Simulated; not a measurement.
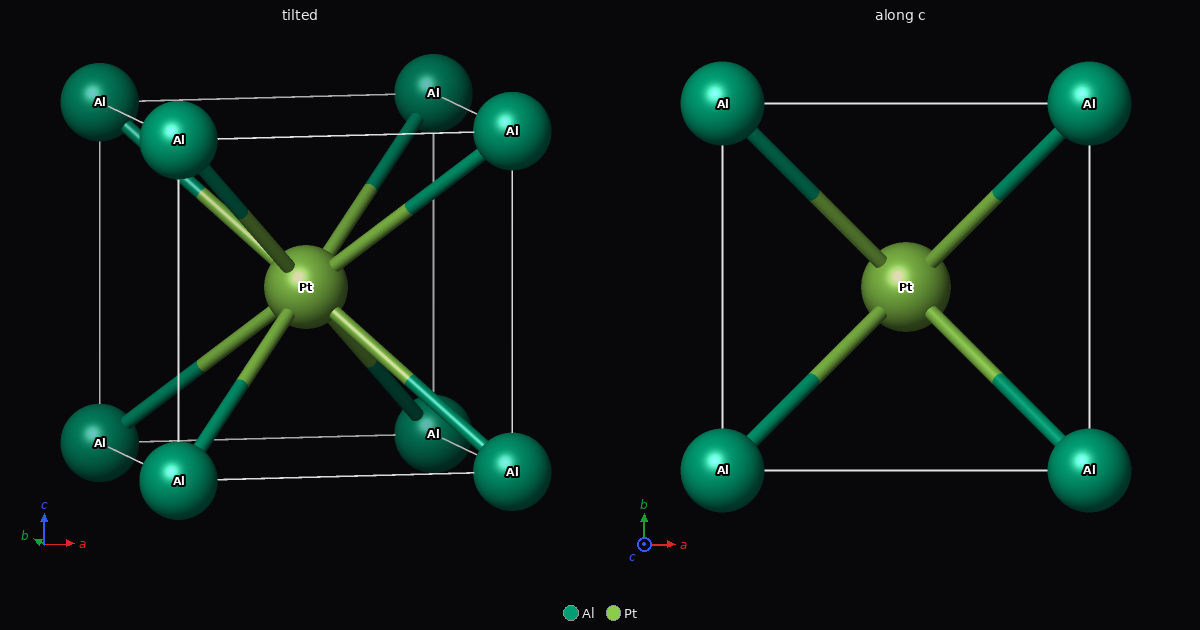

A ball-and-stick rendering, viewed slightly off an axis and along the c axis. The lines enclose the conventional unit cell; boundary atoms appear with their images. Cell: a = 3.09 Å, b = 3.09 Å, c = 3.09 Å, α = 90.00°, β = 90.00°, γ = 90.00°.

Provenance: a structure listed in the Materials Project. Earlier steps of the study may have refined or changed the cell and positions. It was run through an electronic-structure code as a DFT input.

**In words:**

The structure is one of AlPt. The symmetry is that of Pm-3m (No. 221), on a primitive cubic lattice. The prototype is caesium chloride (CsCl, B2) type. Cell content 1 Al, 1 Pt; Z = 1. About every Al there are eight Pt in a cubic arrangement at about 2.7 Å. The neighbours of Pt are eight Al in a cubic arrangement at about 2.7 Å. The bonds build a three-dimensional framework.

Computational set-up: unnamed code, DFT r2SCAN, scalar-relativistic, plane waves, PAW, an energy cutoff of 500 eV, the zone sampled with 14×14×14 points, Gaussian smearing of 0.1 eV, no spin polarisation.

**What is the band gap, if any?**

No gap: in this calculation bands cross the Fermi level.

**List the Bader charges.**

Al +2.13 e; Pt -2.13 e.

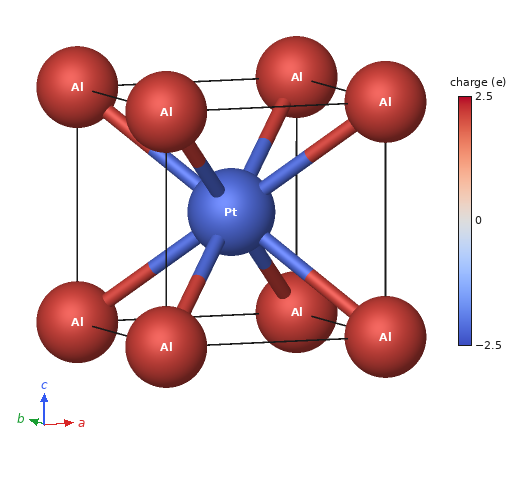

The atoms coloured by those charges. The run's cell of 2 atoms is drawn.

**Are forces and stress small enough to call this relaxed?**

No. All forces vanish to within 0.01 eV/Å. The pressure is -4.5 GPa, so the cell would contract.

Cost: the r2SCAN single point behind this (2 atoms in its input) took 24 s (wall time) on one thread of Intel Xeon at 2.6 GHz (Ice Lake), with a peak memory of 0.49 GiB. Command: `dft run input.yaml --threads 1 --pin off --max-ram 2560MiB --backend cpu --events-out ev --progress --plain --runs-dir out`. The host was shared, and the program was a development build.
